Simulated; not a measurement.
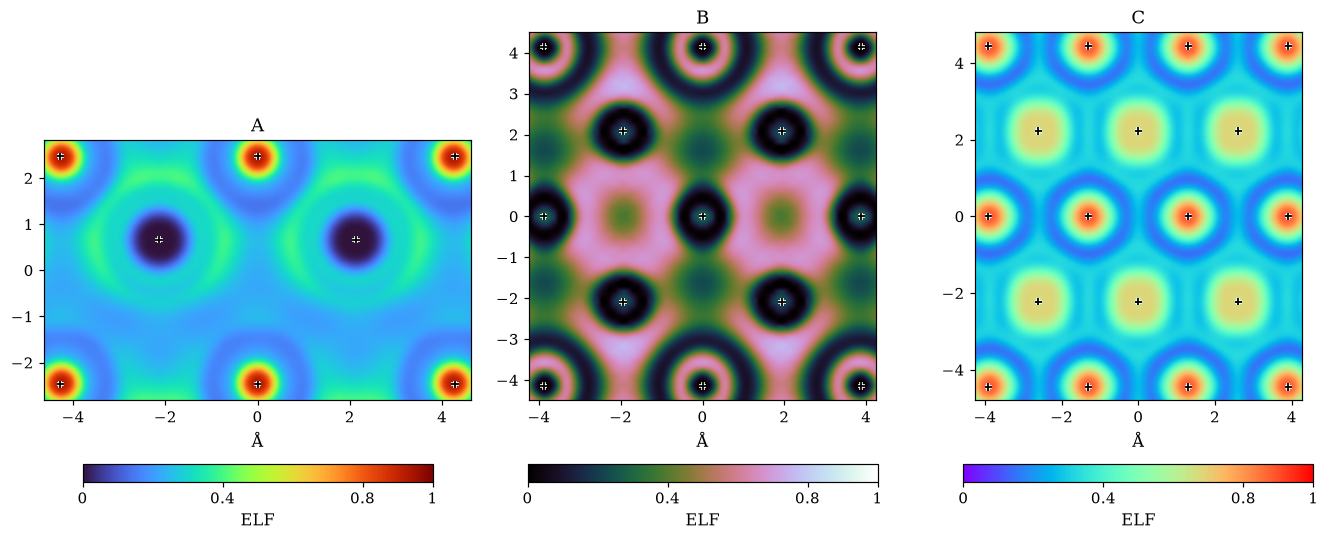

The ELF of 3 systems, each on a plane through atoms (crosses mark nuclei in the plane).

The calculation used an electronic-structure code, DFT PBEsol, scalar-relativistic, plane waves, PAW.

System 1: Ti3Al5, the (100) plane of the conventional cell. Space group P4/mmm; a structure from a database of computed crystals, not necessarily the ambient phase; computed without spin polarisation.

```cif
data_structure
_symmetry_space_group_name_H-M 'P 1'
_symmetry_Int_Tables_number 1
_cell_length_a 3.8833
_cell_length_b 3.8833
_cell_length_c 8.2969
_cell_angle_alpha 90.000
_cell_angle_beta 90.000
_cell_angle_gamma 90.000
_cell_volume 125.12
loop_
_atom_site_label
_atom_site_type_symbol
_atom_site_fract_x
_atom_site_fract_y
_atom_site_fract_z
_atom_site_occupancy
Ti1 Ti 0.00000 0.00000 0.50000 1
Ti2 Ti 0.50000 0.50000 0.00000 1
Ti3 Ti 0.50000 0.50000 0.50000 1
Al1 Al 0.00000 0.50000 0.25235 1
Al2 Al 0.00000 0.50000 0.74765 1
Al3 Al 0.50000 0.00000 0.25235 1
Al4 Al 0.50000 0.00000 0.74765 1
Al5 Al 0.00000 0.00000 0.00000 1
```

System 2: FePt, the (101̄) plane of the conventional cell. Space group P4/mmm; changed on purpose from its base cell (strain -0.030 along x and y, -0.030 along z, atoms carried along); computed pressure about 26 GPa in this cell; spin-polarised.

System 3: Cu3Sn, the (010) plane of the conventional cell. Space group Pmmn; changed on purpose from its base cell (volume × 1.06, shape and atoms relaxed); computed pressure about −6 GPa in this cell; computed without spin polarisation.

```xyz
8
Lattice="4.2770 0.0000 0.0000 0.0000 5.5504 0.0000 0.0000 0.0000 4.9422" Properties=species:S:1:pos:R:3 pbc="T T T"
Cu    2.1385    0.0000    1.4158
Cu    0.0000    2.7752    3.5264
Cu    0.0000    1.3549    0.7454
Cu    0.0000    4.1955    0.7454
Cu    2.1385    4.1301    4.1968
Cu    2.1385    1.4203    4.1968
Sn    0.0000    0.0000    3.2196
Sn    2.1385    2.7752    1.7226
```

Question: Which map belongs to which system?

Answer: Panel A is system 3, Cu3Sn: the plane holds Cu and Sn. Panel B is system 1, Ti3Al5: the plane holds Ti and Al. Panel C is system 2, FePt: the plane holds Fe and Pt. Fe–Pt (2.58 Å): the ELF is about 0.30 at the midpoint.

Wall-clock times: PBEsol cell relaxation (8 atoms), 32 s; PBEsol single point (2 atoms), 39 s; PBEsol fixed-volume relaxation (8 atoms), 3.1 min. They ran on 2 threads of Arm Neoverse V2. Launch command of the longest: `dft run input.yaml --threads 2 --pin off --max-ram 5120MiB --backend cpu --events-out ev --progress --plain --runs-dir out`. This isn't a like-for-like benchmark. The hosts were shared, so the times are rough. The program was a development build.
